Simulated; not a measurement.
**Geometry relaxation, with input and output: LiNbO3 (part 2 of 3)**

Continued. System: LiNbO3 (R-3c, 10 atoms in the cell). Method: DFT, PBE, plane waves, PAW, spin-polarised; cutoff 420 eV, 6×6×6 k-mesh, Gaussian smearing of 0.02 eV, collinear spins. The structure derives from a Materials Project entry. Some settings of this run were made unusual or wrong on purpose.

Geometry of the input (Å; fractional positions):
```
2.6347  1.5212  4.6344
-2.6347  1.5212  4.6344
0.0000  -3.0423  4.6344
Li 0.2500  0.2500  0.2500
Li 0.7500  0.7500  0.7500
Nb 0.5000  0.5000  0.5000
Nb 0.0000  0.0000  0.0000
O  0.1296  0.3704  0.7500
O  0.3704  0.7500  0.1296
O  0.8704  0.6296  0.2500
O  0.2500  0.8704  0.6296
O  0.6296  0.2500  0.8704
O  0.7500  0.1296  0.3704
```

Log, continued
```
SCF iter   1: F=—  HF=-12929.117089 eV  |F-HF|=—  |Δ(HF+E_count)|=         —  Δρ=9.00e-3 (↑7.45e-3 ↓9.00e-3)  dr2=1.35e-2  dr2_m=6.35e-2  M=0.000 μB ∫|m|=0.070 μB  β_m=0.30  ethr=1.94e-5  ⟨swp⟩=3.0  Hψ=17020  notcnv=0
preconditioner: auto → Resta (q_TF=auto, 2.523 Å⁻¹)  ε∞=2.9  [insulator: Δε(μ)=2.455 eV  Ē_g=18.083 eV  σ=0.020 eV  W_gap=1.00  n_scr=26 (ndim 8)  ℏωp=24.7 eV  f_vac=0.009  D(μ)=0.00/eV (n_scr^D=0)  ε∞_Penn≈2.9]
spin=Collinear: Resta preconditioning applied to the charge; magnetization (m = ρ↑ − ρ↓) channel mixes plain (no charge-response kernel on spin).
SCF iter   2: F=—  HF=-12929.152323 eV  |F-HF|=—  |Δ(HF+E_count)|=   3.52e-2  Δρ=6.24e-3 (↑5.33e-3 ↓6.24e-3)  dr2=4.46e-3  dr2_m=3.20e-2  M=0.000 μB ∫|m|=0.052 μB  β_m=0.63  ethr=1.94e-5  ⟨swp⟩=2.5  Hψ=6851  notcnv=0
SCF iter   3: F=—  HF=-12929.190828 eV  |F-HF|=—  |Δ(HF+E_count)|=   3.85e-2  Δρ=5.28e-4 (↑5.08e-4 ↓5.28e-4)  dr2=3.65e-4  dr2_m=2.18e-4  M=0.000 μB ∫|m|=0.007 μB  β_m=0.73  ethr=6.57e-6  ⟨swp⟩=2.1  Hψ=8260  notcnv=0
SCF iter   4: F=—  HF=-12929.191659 eV  |F-HF|=—  |Δ(HF+E_count)|=   8.31e-4  Δρ=1.84e-4 (↑1.47e-4 ↓1.84e-4)  dr2=1.41e-4  dr2_m=8.65e-6  M=0.000 μB ∫|m|=0.001 μB  β_m=0.86  ethr=5.37e-7  ⟨swp⟩=2.1  Hψ=5668  notcnv=0
SCF iter   5: F=—  HF=-12929.191740 eV  |F-HF|=—  |Δ(HF+E_count)|=   8.06e-5  Δρ=3.87e-5 (↑3.21e-5 ↓3.87e-5)  dr2=2.13e-6  dr2_m=3.44e-7  M=0.000 μB ∫|m|=0.000 μB  β_m=0.93  ethr=2.07e-7  ⟨swp⟩=2.0  Hψ=6078  notcnv=0
SCF iter   6: F=—  HF=-12929.191743 eV  |F-HF|=—  |Δ(HF+E_count)|=   2.76e-6  Δρ=8.48e-6 (↑7.67e-6 ↓8.48e-6)  dr2=3.34e-7  dr2_m=4.41e-10  M=0.000 μB ∫|m|=0.000 μB  β_m=0.97  ethr=3.13e-9  ⟨swp⟩=2.0  Hψ=6295  notcnv=0
iter 7 did not close the SCF: its close was put off until two iterations running show no level that it waits for move by more than its bar (scf_convergence_deferred on its scf_iter line)
SCF iter   7: F=-12929.191743 eV  HF=-12929.191743 eV  |F-HF|=8.27e-8  |Δ(HF+E_count)|=   8.34e-7  Δρ=4.29e-6 (↑4.29e-6 ↓3.94e-6)  dr2=1.01e-7  dr2_m=8.73e-11  M=0.000 μB ∫|m|=0.000 μB  β_m=0.98  ethr=4.92e-10  ⟨swp⟩=3.4  Hψ=12662  notcnv=0
iter 8 did not close the SCF: its close was put off until two iterations running show no level that it waits for move by more than its bar (scf_convergence_deferred on its scf_iter line)
SCF iter   8: F=-12929.191743 eV  HF=-12929.191743 eV  |F-HF|=5.26e-9  |Δ(HF+E_count)|=   1.45e-8  Δρ=1.10e-6 (↑1.02e-6 ↓1.10e-6)  dr2=6.05e-9  dr2_m=5.03e-12  M=0.000 μB ∫|m|=0.000 μB  β_m=0.99  ethr=1.49e-10  ⟨swp⟩=1.0  Hψ=9867  notcnv=0
SCF iter   9: F=-12929.191743 eV  HF=-12929.191743 eV  |F-HF|=1.06e-10  |Δ(HF+E_count)|=   1.04e-9  Δρ=1.65e-7 (↑1.59e-7 ↓1.65e-7)  dr2=1.37e-10  dr2_m=6.95e-14  M=0.000 μB ∫|m|=0.000 μB  ethr=8.89e-12  ⟨swp⟩=1.0  Hψ=8576  notcnv=0
the starting moments were not kept: the SCF closed with an absolute magnetisation of 1.9e-7 μB, where they sum to 40 μB in size (10 sites). That is at most 0.1 of that sum. Measured as dr2_m measures the in/out step, that magnetisation stands 4.6e-15 eV from none, at or under the dr2_threshold of 1.0e-6 eV: it is no larger than a step whose dr2_m would equal this threshold.
SCF 2 converged in 9 iterations: F = -12929.191743 eV  dr2 = 1.37e-10
[... from here on the iterations of each SCF are left out, up to the last one ...]
relax step   2: F+E_penalty+E_count = -12929.19174341 eV  Δ(F+E_penalty+E_count) = -5.829e-2 eV  max|allowed force component| = 3.375e-2 eV/Å  Δτ_max = 0.0087 Å  P = +0.437 GPa  Ω = 108.643 Å³  energy of the carried Pulay correction = +1.094e-2 eV  (9 SCF iters, dr2 threshold 1.00e-6 eV, accepted)
Crystal: 10 atoms, lattice volume = 108.866 Å³
preconditioner: auto → Resta (q_TF=auto, 2.522 Å⁻¹)  ε∞=2.9  [insulator: Δε(μ)=2.487 eV  Ē_g=18.054 eV  σ=0.020 eV  W_gap=1.00  n_scr=26 (ndim 8)  ℏωp=24.7 eV  f_vac=0.012  D(μ)=0.00/eV (n_scr^D=0)  ε∞_Penn≈2.9]
spin=Collinear: Resta preconditioning applied to the charge; magnetization (m = ρ↑ − ρ↓) channel mixes plain (no charge-response kernel on spin).
the starting moments were not kept: the SCF closed with an absolute magnetisation of 1.5e-6 μB, where they sum to 40 μB in size (10 sites). That is at most 0.1 of that sum. Measured as dr2_m measures the in/out step, that magnetisation stands 2.6e-13 eV from none, at or under the dr2_threshold of 8.8e-7 eV: it is no larger than a step whose dr2_m would equal this threshold.
SCF 3 converged in 6 iterations: F = -12929.191368 eV  dr2 = 4.33e-8
relax step   3: F+E_penalty+E_count = -12929.19136805 eV  Δ(F+E_penalty+E_count) = +3.754e-4 eV  max|allowed force component| = 1.247e-2 eV/Å  Δτ_max = 0.0011 Å  P = -0.058 GPa  Ω = 108.866 Å³  energy of the carried Pulay correction = +1.005e-2 eV  (6 SCF iters, dr2 threshold 8.84e-7 eV, accepted)
Crystal: 10 atoms, lattice volume = 108.821 Å³
preconditioner: auto → Resta (q_TF=auto, 2.523 Å⁻¹)  ε∞=2.9  [insulator: Δε(μ)=2.500 eV  Ē_g=18.057 eV  σ=0.020 eV  W_gap=1.00  n_scr=26 (ndim 8)  ℏωp=24.7 eV  f_vac=0.011  D(μ)=0.00/eV (n_scr^D=0)  ε∞_Penn≈2.9]
spin=Collinear: Resta preconditioning applied to the charge; magnetization (m = ρ↑ − ρ↓) channel mixes plain (no charge-response kernel on spin).
the starting moments were not kept: the SCF closed with an absolute magnetisation of 3.6e-6 μB, where they sum to 40 μB in size (10 sites). That is at most 0.1 of that sum. Measured as dr2_m measures the in/out step, that magnetisation stands 8.7e-13 eV from none, at or under the dr2_threshold of 1.3e-8 eV: it is no larger than a step whose dr2_m would equal this threshold.
SCF 4 converged in 5 iterations: F = -12929.191627 eV  dr2 = 8.98e-9
relax step   4: F+E_penalty+E_count = -12929.19162690 eV  Δ(F+E_penalty+E_count) = -2.589e-4 eV  max|allowed force component| = 4.164e-3 eV/Å  Δτ_max = 0.0014 Å  P = -0.062 GPa  Ω = 108.821 Å³  energy of the carried Pulay correction = +1.023e-2 eV  (5 SCF iters, dr2 threshold 1.32e-8 eV, accepted)
Crystal: 10 atoms, lattice volume = 108.742 Å³
preconditioner: auto → Resta (q_TF=auto, 2.523 Å⁻¹)  ε∞=2.9  [insulator: Δε(μ)=2.502 eV  Ē_g=18.064 eV  σ=0.020 eV  W_gap=1.00  n_scr=26 (ndim 8)  ℏωp=24.7 eV  f_vac=0.011  D(μ)=0.00/eV (n_scr^D=0)  ε∞_Penn≈2.9]
spin=Collinear: Resta preconditioning applied to the charge; magnetization (m = ρ↑ − ρ↓) channel mixes plain (no charge-response kernel on spin).
the starting moments were not kept: the SCF closed with an absolute magnetisation of 1.1e-6 μB, where they sum to 40 μB in size (10 sites). That is at most 0.1 of that sum. Measured as dr2_m measures the in/out step, that magnetisation stands 7.1e-14 eV from none, at or under the dr2_threshold of 1.9e-8 eV: it is no larger than a step whose dr2_m would equal this threshold.
SCF 5 converged in 6 iterations: F = -12929.191978 eV  dr2 = 6.30e-10
relax step   5: F+E_penalty+E_count = -12929.19197788 eV  Δ(F+E_penalty+E_count) = -3.510e-4 eV  max|allowed force component| = 3.052e-5 eV/Å  Δτ_max = 0.0013 Å  P = +0.010 GPa  Ω = 108.742 Å³  energy of the carried Pulay correction = +1.054e-2 eV  (6 SCF iters, dr2 threshold 1.85e-8 eV, accepted)
Initial wavefunctions: pseudopotential atomic-orbital guess (no wavefunctions were taken with the density)
preconditioner: auto → Resta (q_TF=auto, 2.523 Å⁻¹)  ε∞=2.9  [insulator: Δε(μ)=2.502 eV  Ē_g=18.063 eV  σ=0.020 eV  W_gap=1.00  n_scr=26 (ndim 8)  ℏωp=24.7 eV  f_vac=0.011  D(μ)=0.00/eV (n_scr^D=0)  ε∞_Penn≈2.9]
spin=Collinear: Resta preconditioning applied to the charge; magnetization (m = ρ↑ − ρ↓) channel mixes plain (no charge-response kernel on spin).
the starting moments were not kept: the SCF closed with an absolute magnetisation of 7.6e-11 μB, where they sum to 40 μB in size (10 sites). That is at most 0.1 of that sum. Measured as dr2_m measures the in/out step, that magnetisation stands 5.3e-22 eV from none, at or under the dr2_threshold of 1.0e-10 eV: it is no larger than a step whose dr2_m would equal this threshold.
SCF 6 converged in 9 iterations: F = -12929.182711 eV  dr2 = 7.52e-14
relax step   6: F+E_penalty+E_count = -12929.18271105 eV  Δ(F+E_penalty+E_count) = +9.267e-3 eV  max|allowed force component| = 4.933e-5 eV/Å  Δτ_max = 0.0000 Å  P = -0.149 GPa  Ω = 108.742 Å³  stress off target by 1.52e-1 GPa  SCF on the basis re-selected at this cell (its energy is not comparable with the rows above)  (9 SCF iters)
basis re-selected at this cell: Δ(F+E_penalty+E_count) = +9.267e-3 eV, ΔP = -0.159 GPa vs the last step (what re-selecting the basis moved, of the pressure what is left beyond the Pulay correction that the steps carried, after the strain that the cell walked since its last selection, with what the two solves' SCF thresholds leave and, on support functions, any second-order correction that the steps lacked; it is no measure of the basis error at this ecutwfc). This SCF's stress stands 1.52e-1 GPa from its target on what of the cell is left free (relax.cell.stress_tol is 5.00e-2 GPa) and its largest allowed force component is 4.93e-5 eV/Å (relax.f_tol is 5.00e-3 eV/Å): not within both, so this SCF does not close the relaxation
Crystal: 10 atoms, lattice volume = 108.634 Å³
preconditioner: auto → Resta (q_TF=auto, 2.523 Å⁻¹)  ε∞=2.9  [insulator: Δε(μ)=2.504 eV  Ē_g=18.074 eV  σ=0.020 eV  W_gap=1.00  n_scr=26 (ndim 8)  ℏωp=24.7 eV  f_vac=0.011  D(μ)=0.00/eV (n_scr^D=0)  ε∞_Penn≈2.9]
spin=Collinear: Resta preconditioning applied to the charge; magnetization (m = ρ↑ − ρ↓) channel mixes plain (no charge-response kernel on spin).
the starting moments were not kept: the SCF closed with an absolute magnetisation of 1.6e-6 μB, where they sum to 40 μB in size (10 sites). That is at most 0.1 of that sum. Measured as dr2_m measures the in/out step, that magnetisation stands 2.1e-13 eV from none, at or under the dr2_threshold of 5.8e-8 eV: it is no larger than a step whose dr2_m would equal this threshold.
SCF 7 converged in 6 iterations: F = -12929.183186 eV  dr2 = 7.97e-9
relax step   7: F+E_penalty+E_count = -12929.18318648 eV  Δ(F+E_penalty+E_count) = -4.754e-4 eV  max|allowed force component| = 5.338e-5 eV/Å  Δτ_max = 0.0009 Å  P = -0.002 GPa  Ω = 108.634 Å³  energy of the carried Pulay correction = +4.249e-4 eV  (6 SCF iters, dr2 threshold 5.79e-8 eV, accepted)
iter 1 solved again at ethr=2.09e-8 eV; its pass at ethr=3.10e-3 eV (dr2=1.42e-5 eV) is discarded
SCF iter   1: F=—  HF=-12929.182715 eV  |F-HF|=—  |Δ(HF+E_count)|=         —  Δρ=6.05e-6 (↑6.05e-6 ↓6.02e-6)  dr2=5.54e-8  dr2_m=2.58e-12  M=0.000 μB ∫|m|=0.000 μB  β_m=0.65  ethr=2.09e-8  ⟨swp⟩=4.0  Hψ=33546  notcnv=0
preconditioner: auto → Resta (q_TF=auto, 2.523 Å⁻¹)  ε∞=2.9  [insulator: Δε(μ)=2.507 eV  Ē_g=18.074 eV  σ=0.020 eV  W_gap=1.00  n_scr=26 (ndim 8)  ℏωp=24.7 eV  f_vac=0.011  D(μ)=0.00/eV (n_scr^D=0)  ε∞_Penn≈2.9]
spin=Collinear: Resta preconditioning applied to the charge; magnetization (m = ρ↑ − ρ↓) channel mixes plain (no charge-response kernel on spin).
SCF iter   2: F=—  HF=-12929.182715 eV  |F-HF|=—  |Δ(HF+E_count)|=   1.74e-7  Δρ=2.77e-6 (↑2.75e-6 ↓2.77e-6)  dr2=1.88e-8  dr2_m=5.04e-13  M=0.000 μB ∫|m|=0.000 μB  β_m=0.39  ethr=8.14e-11  ⟨swp⟩=2.0  Hψ=6018  notcnv=0
SCF iter   3: F=—  HF=-12929.182715 eV  |F-HF|=—  |Δ(HF+E_count)|=   2.15e-8  Δρ=1.71e-6 (↑1.70e-6 ↓1.71e-6)  dr2=4.23e-9  dr2_m=4.07e-13  M=0.000 μB ∫|m|=0.000 μB  β_m=0.70  ethr=2.77e-11  ⟨swp⟩=2.5  Hψ=5405  notcnv=0
SCF iter   4: F=—  HF=-12929.182715 eV  |F-HF|=—  |Δ(HF+E_count)|=   3.46e-8  Δρ=4.05e-7 (↑4.04e-7 ↓4.05e-7)  dr2=9.39e-10  dr2_m=3.64e-15  M=0.000 μB ∫|m|=0.000 μB  β_m=0.85  ethr=6.22e-12  ⟨swp⟩=2.0  Hψ=5696  notcnv=0
SCF iter   5: F=—  HF=-12929.182715 eV  |F-HF|=—  |Δ(HF+E_count)|=  7.19e-10  Δρ=1.20e-7 (↑1.19e-7 ↓1.20e-7)  dr2=5.00e-11  dr2_m=4.10e-16  M=0.000 μB ∫|m|=0.000 μB  β_m=0.90  ethr=1.38e-12  ⟨swp⟩=2.0  Hψ=6086  notcnv=0
SCF iter   6: F=-12929.182715 eV  HF=-12929.182715 eV  |F-HF|=2.55e-11  |Δ(HF+E_count)|=  4.73e-11  Δρ=7.75e-8 (↑7.75e-8 ↓7.75e-8)  dr2=3.53e-11  dr2_m=4.62e-18  M=0.000 μB ∫|m|=0.000 μB  ethr=1.00e-12  ⟨swp⟩=2.1  Hψ=10857  notcnv=0
the starting moments were not kept: the SCF closed with an absolute magnetisation of 1.7e-9 μB, where they sum to 40 μB in size (10 sites). That is at most 0.1 of that sum. Measured as dr2_m measures the in/out step, that magnetisation stands 2.1e-19 eV from none, at or under the dr2_threshold of 1.0e-10 eV: it is no larger than a step whose dr2_m would equal this threshold.
SCF 8 converged in 6 iterations: F = -12929.182715 eV  dr2 = 3.53e-11
relax step   8: F+E_penalty+E_count = -12929.18271463 eV  Δ(F+E_penalty+E_count) = +4.719e-4 eV  max|allowed force component| = 5.853e-5 eV/Å  Δτ_max = 0.0000 Å  P = -0.006 GPa  Ω = 108.634 Å³  stress off target by 6.13e-3 GPa  SCF on the basis re-selected at this cell (its energy is not comparable with the rows above)  (6 SCF iters)
```

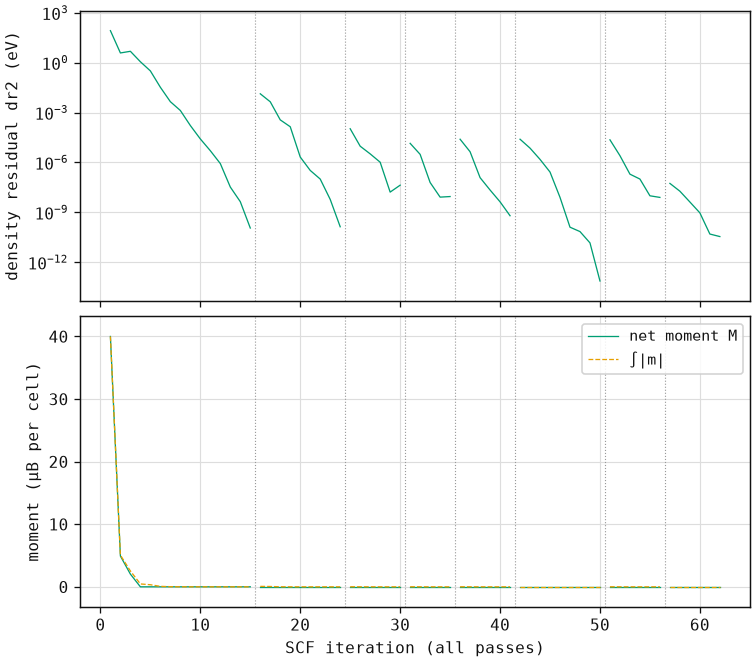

Convergence of the self-consistent field: density residual dr2 and magnetic moment against the SCF iteration. The dotted lines part the SCF passes of the relaxation: geometry steps, rejected trials and re-solves on a re-selected basis. The 8 passes take 5 to 15 iterations each, 62 in all. The net moment goes from 40.0 to 0.0 μB per cell, and ∫|m| falls to zero.

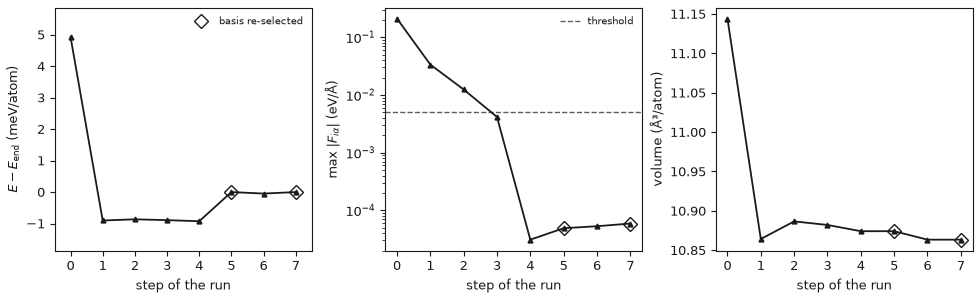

Progress of the relaxation, step by step (the first geometry is step 0 here and step 1 in the log).

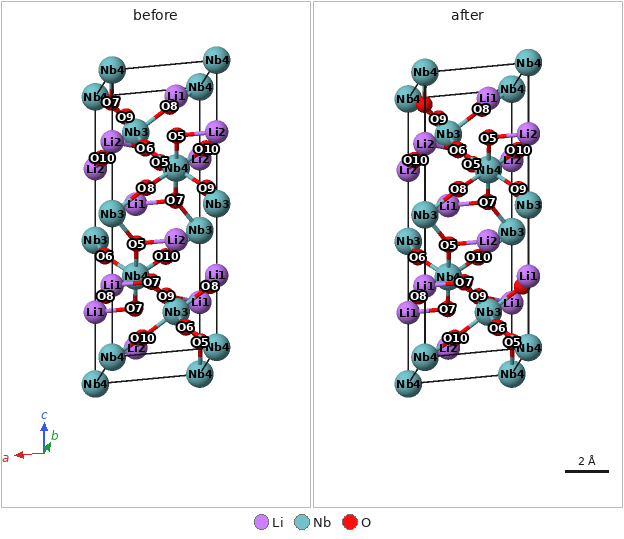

Before (left) and after (right) the relaxation, at one scale (ball-and-stick view of the cell 3 times as large as that of the calculation, set on its symmetry axes, seen at an oblique angle). After 5 geometry steps the energy has fallen by 5.0 meV per atom. Largest force component: 0.21 eV/Å at the start, under 0.0001 eV/Å at the end. Pressure: −5.21 GPa at the start and −0.01 GPa at the end. The atoms keep their places relative to the cell (all moves are under 0.005 Å). The volume changes by −2.5 %, with a = b 5.269 → 5.223 Å (−0.9 %), c 13.903 → 13.795 Å (−0.8 %). Among the contacts that change: Nb3–O10 2.015 → 1.996 Å, Li1–O7 2.000 → 1.987 Å. The space group stays R-3c (No. 167). The energy change given includes the shifts at the re-selections in mid-walk, which come without any move. A last SCF at the same geometry on a re-selected plane-wave basis shifts the energy by +0.0 meV per atom. (Atoms are counted from 1 in the order of the input.)

Time and hardware: a run of the calculation behind this (10 atoms in its input) needed 79 s of wall time on 4 threads of Arm Neoverse V1, with a peak memory of 0.71 GiB. Launch command: `dft run input.yaml --threads 4 --pin off --max-ram 10240MiB --backend cpu --events-out ev --progress --plain --runs-dir out`. The host was shared with other jobs. The program was a development build.
